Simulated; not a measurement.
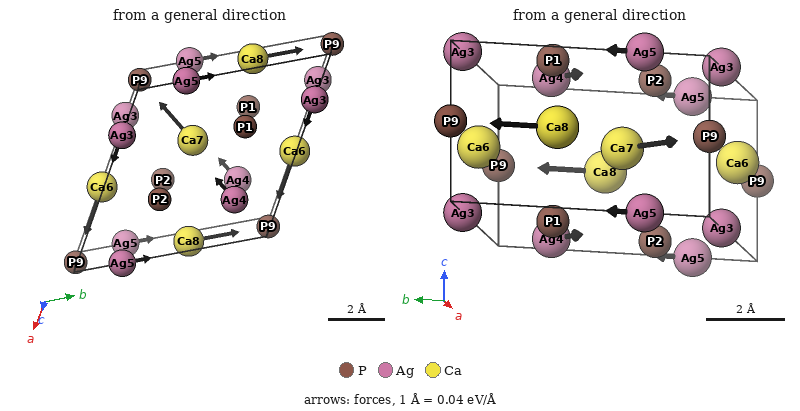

Crystal structure, spheres-only style, seen from two general directions. Atoms at the boundary of the simulation cell (the box) are drawn once for each face, edge or corner they touch. The arrows are the computed forces on the atoms.

System: CaAgP. The numbers come from an electronic-structure code, DFT, PAW plane waves, r2SCAN, using plane waves up to 500 eV, 4×4×6 k-mesh, Fermi-Dirac smearing of 0.02 eV, no spin polarisation.

> Is the structure at rest?

No. The atoms still feel forces of up to about 0.054 eV/Å, above a usual threshold of 0.01 to 0.03 eV/Å.

> On which atom is the force largest?

All Ca atoms, about 0.054 eV/Å.

Provenance: a structure as deposited in the Crystallography Open Database, scaled to 103.8 % of the listed volume; not relaxed. It went into a calculation with the program.

Cost: the run behind this (9 atoms in its input) took 56 s on one thread of Intel Xeon Platinum 8488C (Sapphire Rapids). The host was shared, so the time is rough. The program was a development build.
